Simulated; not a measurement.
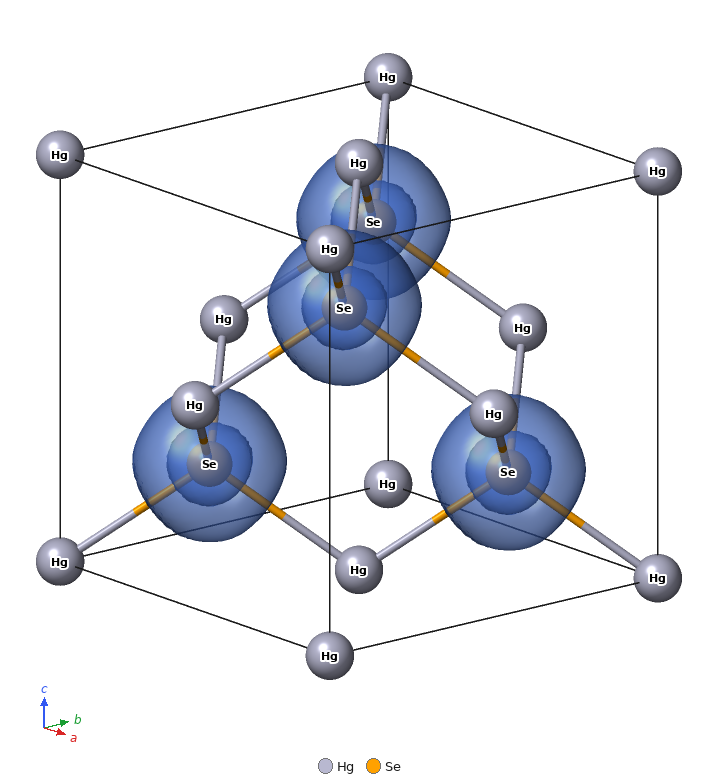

*HgSe. Isosurface of the electron localisation function at 0.7 (blue), seen at an oblique angle. Only the valence region is drawn (cores and ρ < 0.01 e/Å³ removed). Sticks mark near contacts.*

Space group F-43m; computed pressure about 4 GPa in this cell.

The calculation used Kohn-Sham DFT of a periodic cell, rPW86-PBE with rVV10, built-in PAW.

In a PAW calculation such maps are meaningful between the atoms, not at the nuclei.

```
CELL_PARAMETERS angstrom
6.11825 0.00000 0.00000
0.00000 0.00000 -6.11825
0.00000 6.11825 0.00000
ATOMIC_POSITIONS crystal
Hg 0.50000 0.50000 0.00000
Hg 0.00000 0.50000 0.50000
Hg 0.00000 0.00000 0.00000
Hg 0.50000 0.00000 0.50000
Se 0.75000 0.75000 0.25000
Se 0.25000 0.75000 0.75000
Se 0.25000 0.25000 0.25000
Se 0.75000 0.25000 0.75000
```

Q: What do the ELF domains correspond to?

A: The surface consists of four regions wrapped around Se (the valence shell of each), counted in one cell of 8 atoms. Any copies at cell faces, edges or corners count once.

Values along some short contacts:
Hg–Se (2.65 Å): the ELF is about 0.35 at the midpoint and 0.20 at its lowest between the atoms.

Q: Does the calculation make it a metal, or give it a gap?

A: It is metallic or semimetallic at this level of theory: no gap opens.

The run behind this (2 atoms in its input) took 12 s of wall time on 2 threads of Intel Xeon at 2.5 GHz (Skylake/Cascade Lake), with a peak memory of 0.42 GiB. Launch command: `dft run input.yaml --threads 2 --pin off --max-ram 5120MiB --backend cpu --events-out ev --progress --plain --runs-dir out`. The host was shared with other jobs. The program was a development build.
